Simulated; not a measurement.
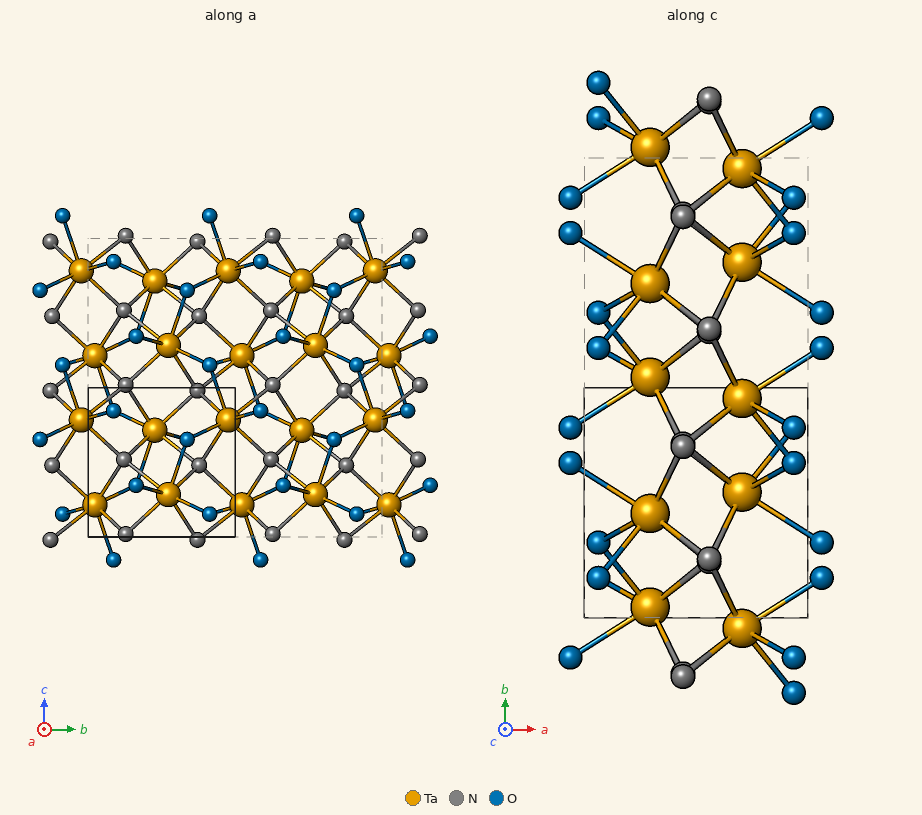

Crystal structure, ball-and-stick style, seen along the a axis and along the c axis. Solid lines give the simulation cell, repeated here 1×2×2 times. A few atoms beyond the faces are included.

Input for the calculation:
```yaml
crystal:
  lattice:
    - [4.9530173324, 0.0, -0.0122920243]
    - [0.0, 5.0231115423, 0.0]
    - [-0.8708094497, 0.0, 5.098550486]
  atoms:
    - { symbol: Ta, position: [0.2941705543, 0.4537604365, 0.715541624] }
    - { symbol: Ta, position: [0.7058294457, 0.9537604365, 0.784458376] }
    - { symbol: Ta, position: [0.7058294457, 0.5462395635, 0.284458376] }
    - { symbol: Ta, position: [0.2941705543, 0.0462395635, 0.215541624] }
    - { symbol: "N", position: [0.4412609863, 0.7440019405, 0.9804954798] }
    - { symbol: "N", position: [0.5587390137, 0.2440019405, 0.5195045202] }
    - { symbol: "N", position: [0.5587390137, 0.2559980595, 0.0195045202] }
    - { symbol: "N", position: [0.4412609863, 0.7559980595, 0.4804954798] }
    - { symbol: O, position: [0.0626076272, 0.3267732667, 0.3463392754] }
    - { symbol: O, position: [0.9373923728, 0.8267732667, 0.1536607246] }
    - { symbol: O, position: [0.9373923728, 0.6732267333, 0.6536607246] }
    - { symbol: O, position: [0.0626076272, 0.1732267333, 0.8463392754] }
kpoints:
  mp_grid: { grid: [4, 4, 4] }
hamiltonian:
  xc: pbesol
scf:
  occupations: { method: fixed }
phonons:
  method: dfpt
  dielectric: true
  qpoints: [[0, 0, 0]]
  rigid_motions: translations
```

Calculation details: unnamed code, DFT, PBEsol, plane waves, PAW; a 420 eV plane-wave basis, a 4×4×4 k-point grid, no spin polarisation.

Question: What is the band gap, if any?

Answer: A semiconductor at this level, with a gap of 1.87 eV, indirect; the smallest direct gap is 2.12 eV.

Question: What is the clamped-ion dielectric constant?

Answer: ε∞ averages 8.9.

Provenance: a structure listed in the Materials Project. Earlier steps of the study, as a rule a relaxation of our own, may have changed the cell and positions, so they can lie some per cent off the listed ones. The program was used for an electronic-structure calculation on it.

Timing: the PBEsol phonon run behind this took 50 s (wall time) on one NVIDIA H100 GPU, with 2 threads of AMD EPYC 7R13 (Zen 3). The host was shared, so the time is rough. The program was a development build.
